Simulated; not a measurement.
Input

```
crystal:
  lattice:
    - [4.29125355739, 0.0, 0.0]
    - [0.0, 4.29125355739, 0.0]
    - [0.0, 0.0, 6.56704852097]
  atoms:
    - { symbol: Ag, position: [0.0, 0.0, 0.0] }
    - { symbol: Ag, position: [0.5, 0.5, 0.0] }
    - { symbol: I, position: [0.5, 0.0, 0.285006717354] }
    - { symbol: I, position: [0.0, 0.5, 0.714993282646] }
kpoints:
  mp_grid: { grid: [6, 6, 4] }
scf:
  occupations: { method: fixed }
hamiltonian:
  xc: pbesol
  pseudopotentials: { kind: paw }
relax:
  f_tol: 0.002
  max_steps: 80
  cell: { fix: [a, b, gamma] }
output:
  forces: true
  stress: true
  write_density: true
  write_potential: true
  elf: true
  volumetric_format: npy
```

Launched as:

```sh
dft run input.yaml --threads 1 --pin off --max-ram 3072MiB --backend cpu --events-out ev --progress --plain --runs-dir out
```

Below, planes, directions and counts refer to the conventional cell (a = 4.29 Å, b = 4.29 Å, c = 6.63 Å, α = 90.00°, β = 90.00°, γ = 90.00°).

The fields are those of the run's last geometry, not of the input's.

Space group P4/nmm; changed on purpose from its base cell (in-plane strain -0.01, out-of-plane length and atoms relaxed by PAW).

These are results of an electronic-structure code, DFT, PBEsol, PAW with the program's default frozen-core files, scalar-relativistic; relaxation of cell and atoms, not measurements.

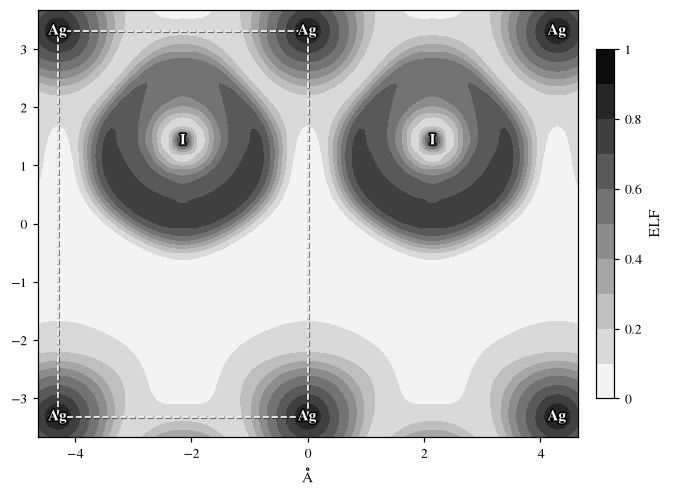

AgI. ELF on the (100) plane of the conventional cell.

In a PAW calculation such maps are meaningful between the atoms, not at the nuclei.

Question: Describe what can be read from this map.

Answer:
- The section cuts through Ag and I sites.
- Ag–I (2.86 Å): the ELF is about 0.35 at the midpoint and 0.15 at its lowest between the atoms.
- The features right at Ag lie inside the PAW spheres, where the map follows smoothed inner orbitals and isn't to be read closely.

The PBEsol relaxation behind this (4 atoms in its input) took 25 s (wall time) on one thread of Intel Xeon 6975P-C (Granite Rapids), with a peak memory of 0.51 GiB. The host was shared, and the program was a development build.
